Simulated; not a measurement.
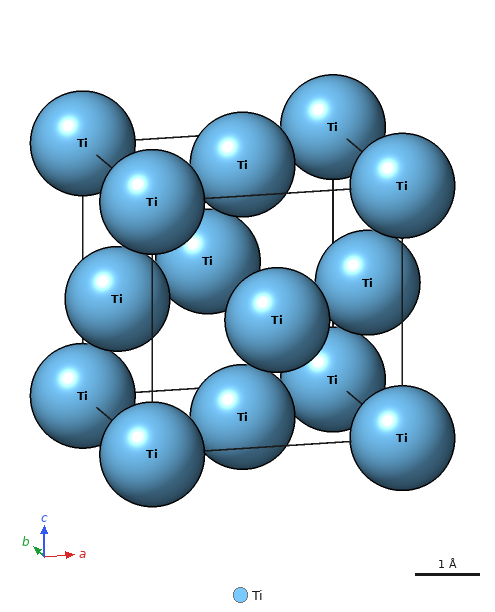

Reference structure: a symmetric starting cell of Ti. A spheres-only model of the conventional cell (4 times the calculation's cell), seen slightly off an axis. Lengths and directions refer to the drawn axes.

Theory: DFT PBE, scalar-relativistic, plane waves, PAW. (plane-wave cutoff 420 eV; k-point mesh 18 × 18 × 18; occupations gaussian; smearing width 0.1 eV; no spin polarisation)

The variant: The cell is strained by +13.3 % along [1 1 1] and −4.7 % across it (volume +2.8 %), the atoms keeping their fractional coordinates. No relaxation follows. The starting cell wasn't computed here and needn't be at equilibrium, so the pressure needn't be due to the change alone.

Input
```yaml
crystal:
  lattice:
    - [0.2436, 2.177378, 2.177378]
    - [2.177378, 0.2436, 2.177378]
    - [2.177378, 2.177378, 0.2436]
  atoms:
    - { symbol: Ti, position: [0.0, 0.0, 0.0] }
basis:
  ecutwfc: 420
kpoints:
  mp_grid: { grid: [18, 18, 18] }
hamiltonian:
  xc: pbe
scf:
  occupations: { method: gaussian, width: 0.1 }
output:
  forces: true
  stress: true
  eigenvalues: true
  populations: true
```

Run as
```bash
dft run input.yaml --threads 1 --pin off --max-ram 1331MiB --backend cpu --events-out ev --progress --plain --runs-dir out
```

What is the effect?

Answer. Near-neighbour distances before and after: Ti–Ti 2.871 → 2.735 to 3.089 Å. The space group (tolerance 0.01 Å) goes from Fm-3m (No. 225) to R-3m (No. 166). The pressure is 1.2 GPa (not all of it need come from the change, since the unchanged cell can be under pressure at this level too). The principal stresses (compression positive) are −7.9 GPa along [1 1 1] and 5.7 GPa across it. All forces vanish by symmetry.

The changed structure in the same view:

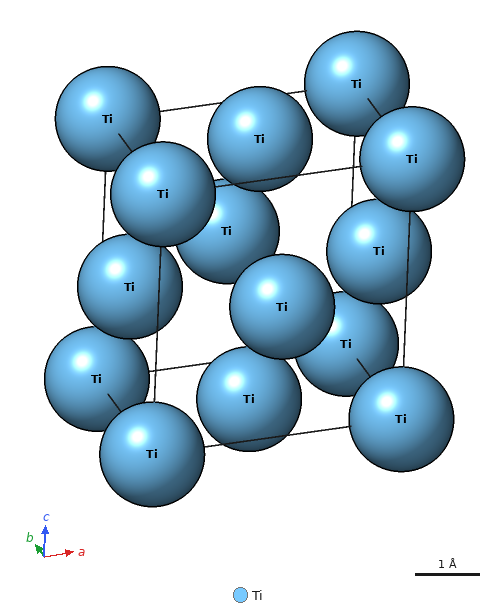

Time and hardware: the PBE single point behind this took 16 s on one thread (processor not recorded). The program was a development build.
